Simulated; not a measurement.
HgTe: several calculations on one system

Part 1: Relaxation

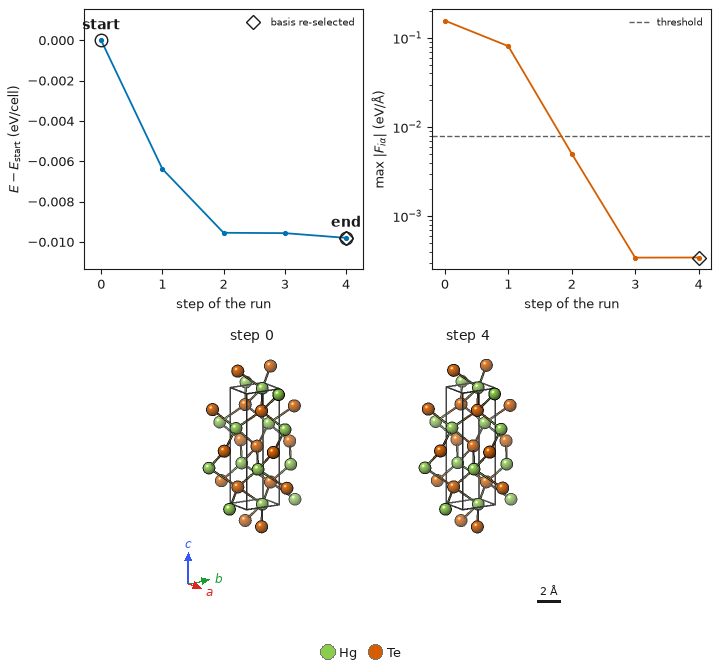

First and last geometry of a relaxation of a crystal of HgTe (set up in P3_221), with the history of the run. The picture is a ball-and-stick view of the cell of the calculation, seen slightly off an axis.

Case: biaxial strain in the a-b plane of -2.0 %; c and atoms relaxed.

Level of theory: DFT PBE+D3(BJ), scalar-relativistic, plane waves, PAW. Settings: plane-wave cutoff 420 eV; k-point mesh 12 × 12 × 4; occupations gaussian; smearing width 0.02 eV; no spin polarisation; cell relaxed at fixed a, b, gamma; force threshold 0.008 eV/Å; at most 40 steps.

What do the curves and the structures tell?

Answer. It converged. The largest moves relative to the cell, 0.031 Å, are those of Te atoms. Largest moves by element: Te 0.031 Å, Hg 0.002 Å. The volume changes by +0.6 %, with a = b unchanged at 4.433 Å, c 10.373 → 10.432 Å (+0.6 %). Some distances before and after: Hg–Te 2.731 → 2.756 Å. The space group stays P3_221 (No. 154). After 3 accepted moves (4 points after the start) the energy has fallen by 9.8 meV per cell of the calculation. Largest force component: 0.16 eV/Å at the start, 0.00034 eV/Å at the end. The pressure goes from 1.34 to 0.57 GPa. At 1 point the geometry stayed and the basis and grid were re-selected for the new cell (energy shift of 0.2 meV per cell of the calculation at most each time). Cost: 6 min on 1 thread of Intel(R) Xeon(R) Processor @ 2.70GHz, on a shared host, peak memory 0.81 GiB.

```
step  E − E(0), meV/atom  largest force component, eV/Å  pressure, GPa  volume, Å³/atom                      note
   0                0.00                         0.1568           1.34           29.427                          
   1               -1.06                         0.0810           0.16           29.688                          
   2               -1.59                         0.0050           0.55           29.598                          
   3               -1.59                         0.0003           0.57           29.594                          
   4               -1.63                         0.0003           0.57           29.594  same geometry, new basis
```

Part 2: Relaxation

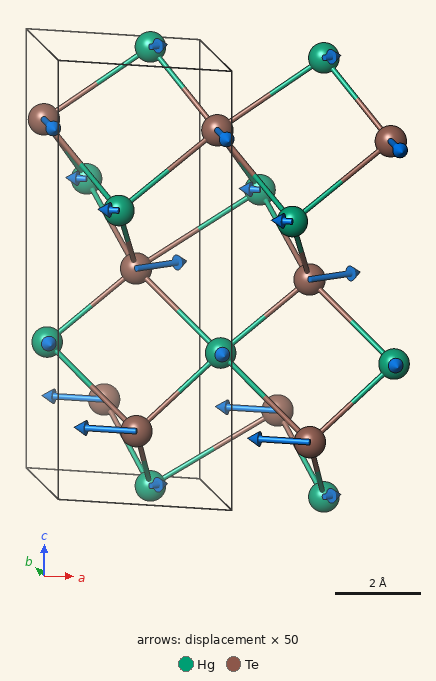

A relaxation of solid HgTe (set up in P3_221). The starting structure is drawn; blue arrows show the displacements (the part carried along by the change of the cell is left out), magnified 50 times.

A ball-and-stick model of the cell of the calculation, repeated 2 × 1 × 1 with one cell outlined, seen slightly off an axis.

Case: biaxial strain in the a-b plane of -4.0 %; c and atoms relaxed.

The calculation used DFT PBE+D3(BJ), scalar-relativistic, plane waves, PAW.

The input:
```yaml
crystal:
  lattice:
    - [4.3428702866, 0.0, 0.0]
    - [-2.1714351433, 3.7610359935, 0.0]
    - [0.0, 0.0, 10.495807948]
  atoms:
    - { symbol: Hg, position: [0.6516850543, 0.6516850543, 0.0] }
    - { symbol: Hg, position: [0.3483149457, 0.0, 0.6666666667] }
    - { symbol: Hg, position: [0.0, 0.3483149457, 0.3333333333] }
    - { symbol: Te, position: [0.5504499945, 0.5504499945, 0.5] }
    - { symbol: Te, position: [0.4495500055, 0.0, 0.1666666667] }
    - { symbol: Te, position: [0.0, 0.4495500055, 0.8333333333] }
basis:
  ecutwfc: 420
kpoints:
  mp_grid: { grid: [12, 12, 4] }
hamiltonian:
  xc: pbe
  dispersion: d3bj
scf:
  occupations: { method: gaussian, width: 0.02 }
output:
  forces: true
  stress: true
  eigenvalues: true
relax:
  adjacent_minimum: "off"
  f_tol: 0.008
  max_steps: 40
  cell: { stress_tol: 0.015, fix: [a, b, gamma] }
```

Launched with:
```bash
dft run input.yaml --threads 1 --pin off --max-ram 2560MiB --backend cpu --events-out ev --progress --plain --runs-dir out
```

Which element moves most?

Answer. Tellurium: up to 0.032 Å, against 0.011 Å for mercury.

What happened in the run?

Answer. Over 4 accepted moves (5 points after the start) the energy falls by 3.0 meV per atom. Largest force component: 0.18 eV/Å at the start, 0.00017 eV/Å at the end. The pressure goes from 2.44 to 1.23 GPa. The SCF was repeated once at an unchanged geometry on a basis and grid sized afresh for the cell, which shifted the energy by 0.1 meV per atom at most. The largest moves relative to the cell, 0.032 Å, are those of Te4, Te5 and Te6. Te6 goes along −b. By element the largest moves are Te 0.032 Å, Hg 0.011 Å. Cell: a = b unchanged at 4.343 Å, c 10.496 → 10.622 Å (+1.2 %). Volume +1.2 %. Near-neighbour distances that change, for instance: Hg1–Te5 2.729 → 2.760 Å, Hg1–Te5 (another image) 3.480 → 3.459 Å, Hg1–Te5 (another image) 3.059 → 3.072 Å. The space group stays P3_221 (No. 154). Cost: 6.6 min on 1 thread of Intel(R) Xeon(R) Processor @ 2.70GHz, with other jobs on the host, peak memory 0.8 GiB.

Part 3: Series

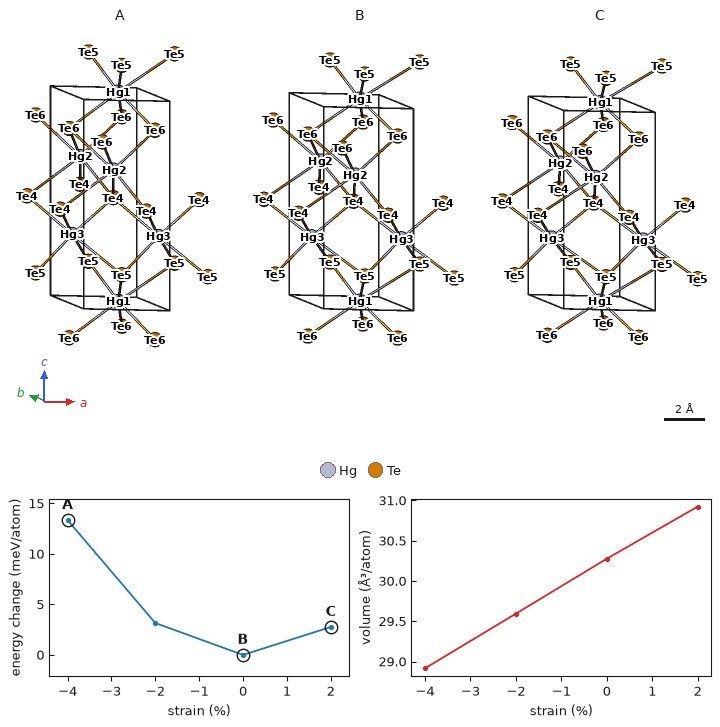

Members of a series of calculations on a crystal of HgTe (set up in P3_221), marked on the first curve. Style: ball-and-stick. Shown: the cell of the calculation, slightly off an axis.

These are results of DFT PBE+D3(BJ), scalar-relativistic, plane waves, PAW, not measurements. Settings: plane-wave cutoff 420 eV; k-point mesh 12 × 12 × 4; occupations gaussian; smearing width 0.02 eV; no spin polarisation.

### Which kind of strain is it, and how does the structure respond?

Biaxial strain in the a–b plane, c and atoms relaxed. A (strain −4.0 %): energy change 13.3 meV/atom, volume 28.92 Å³ per atom. B (strain 0.0 %): energy change 0.0 meV/atom, volume 30.28 Å³ per atom. C (strain 2.0 %): energy change 2.8 meV/atom, volume 30.92 Å³ per atom. The rest compares A with C. The drawn cell changes as follows: a = b 4.343 → 4.614 Å (+6.3 %), c 10.622 → 10.062 Å (−5.3 %); the volume changes by +6.9 %. Some distances before and after: Hg–Te 3.459 → 3.657 Å, Hg–Te 3.072 → 3.161 Å, Hg–Te 2.760 → 2.750 Å.
